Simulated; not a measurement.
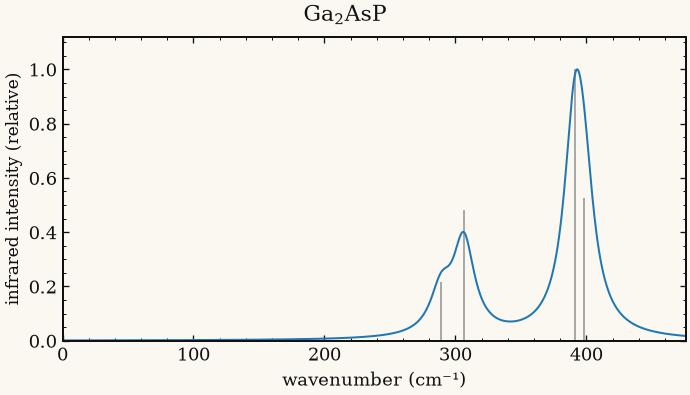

Plotted: infrared spectrum of the zone-centre phonons for Ga₂AsP, space group R3m (No. 160). Lines are broadened by Lorentzians of 20 cm⁻¹ full width; the spectrum is scaled to its strongest line. These are zero-field (TO) frequencies; inactive modes don't show.

Starting cell:
```cif
data_structure
_symmetry_space_group_name_H-M 'P 1'
_symmetry_Int_Tables_number 1
_cell_length_a 6.5682
_cell_length_b 6.5682
_cell_length_c 6.5682
_cell_angle_alpha 33.528
_cell_angle_beta 33.528
_cell_angle_gamma 33.528
_cell_volume 77.00
loop_
_atom_site_label
_atom_site_type_symbol
_atom_site_fract_x
_atom_site_fract_y
_atom_site_fract_z
_atom_site_occupancy
Ga1 Ga 0.99733 0.99733 0.99733 1
Ga2 Ga 0.50277 0.50277 0.50277 1
P1 P 0.62542 0.62542 0.62542 1
As1 As 0.12448 0.12448 0.12448 1
```

How it was computed, with an electronic-structure code: infrared-active and silent optical phonons at the zone centre of an insulator with atoms at rest in the given cell, intensity summed over the level, zero macroscopic field, imaginary frequencies are negative; PAW. Level: PBEsol, no spin polarisation.

wave cutoff 420 eV; k mesh 12×12×12; occupations fixed; pressure 10 GPa.

Which are the strongest infrared lines?

The strongest infrared line is at 391.2 cm⁻¹, followed by 398.2 (53 % of it), 306.4 (48 % of it) and 289.1 (22 % of it).

Keep in mind: response not fully shown to be converged on the k mesh.

The computed values:

```json
{"frequency (cm⁻¹)": "54.0", "degeneracy": "2", "infrared ((D/Å)²/amu)": "0.001"}
{"frequency (cm⁻¹)": "234.5", "degeneracy": "1", "infrared ((D/Å)²/amu)": "0.001"}
{"frequency (cm⁻¹)": "289.1", "degeneracy": "1", "infrared ((D/Å)²/amu)": "1.95"}
{"frequency (cm⁻¹)": "306.4", "degeneracy": "2", "infrared ((D/Å)²/amu)": "4.34"}
{"frequency (cm⁻¹)": "391.2", "degeneracy": "2", "infrared ((D/Å)²/amu)": "8.98"}
{"frequency (cm⁻¹)": "398.2", "degeneracy": "1", "infrared ((D/Å)²/amu)": "4.73"}
```

Timing: a run of the PBEsol phonon calculation behind this took 17 min (wall time) on 2 threads of Arm Neoverse V2, with a peak memory of 4.4 GiB. Launch command: `dft run input.yaml --threads 2 --pin off --max-ram 6144MiB --backend cpu --events-out ev --progress --plain --runs-dir out`. The host was shared, so the time is rough. The program was a development build.
